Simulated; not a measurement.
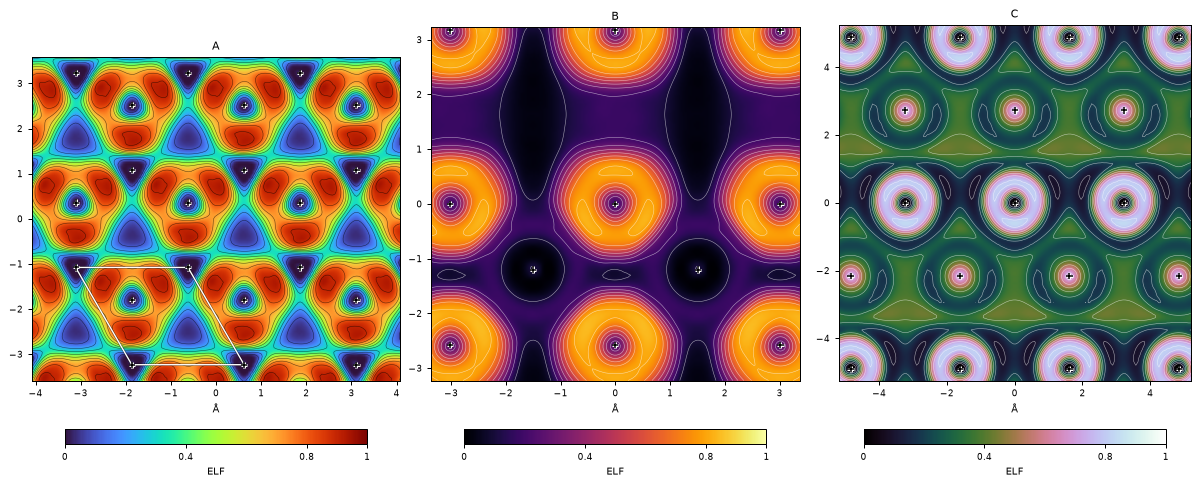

The electron localisation function of 3 systems, each on a plane through atoms (crosses mark nuclei in the plane).

All numbers below come from an electronic-structure code, DFT LDA, scalar-relativistic, plane waves, PAW.

System 1: BN, the (001) plane of the conventional cell. Space group P6₃/mmc; a generated structure, not necessarily the stable one.

```
CELL_PARAMETERS angstrom
2.48904 0.00000 0.00000
-1.24452 2.15557 0.00000
0.00000 0.00000 6.49260
ATOMIC_POSITIONS crystal
B 0.33333 0.66667 0.25000
N 0.66667 0.33333 0.25000
N 0.33333 0.66667 0.75000
B 0.66667 0.33333 0.75000
```

System 2: Ga2O3, the (100) plane of the conventional cell. Space group C2/m.

System 3: ZrNi, the (001) plane of the conventional cell. Space group Cmcm; computed without spin polarisation.

```
Zr Ni
1.0
     3.22847    0.00000    0.00000
     0.00000    9.79060    0.00000
     0.00000    0.00000    3.97653
Zr Ni
4 4
Direct
  0.00000 0.36129 0.25000
  0.50000 0.86129 0.25000
  0.00000 0.63871 0.75000
  0.50000 0.13871 0.75000
  0.00000 0.08302 0.25000
  0.50000 0.58302 0.25000
  0.00000 0.91698 0.75000
  0.50000 0.41698 0.75000
```

> Match each panel to its system.

Panel A is system 1, BN: the plane holds B and N. B–N (1.44 Å): the ELF peaks at about 0.95 between the atoms (a shared but strongly polarised pair). Panel B is system 2, Ga2O3: the plane holds Ga and O. Ga–O (1.93 Å): the ELF peaks at about 0.85 in the valence shell of O, 0.6 Å from its nucleus, and is about 0.35 at the midpoint. Panel C is system 3, ZrNi: the plane holds Zr and Ni. Zr–Ni (2.71 Å): the ELF is about 0.25 at the midpoint (no localised pair shows between them).

Run times: 3 timed runs behind this (LDA cell relaxation; inputs of 4 to 10 atoms) took 3.9 s to 7.5 min of wall time each, on 1 to 4 threads of Intel Xeon Platinum 8375C (Ice Lake). Launch command of the longest: `dft run input.yaml --threads 1 --pin off --max-ram 3072MiB --backend cpu --events-out ev --progress --plain --runs-dir out`. The hosts were shared, so the times are rough. The program was a development build.
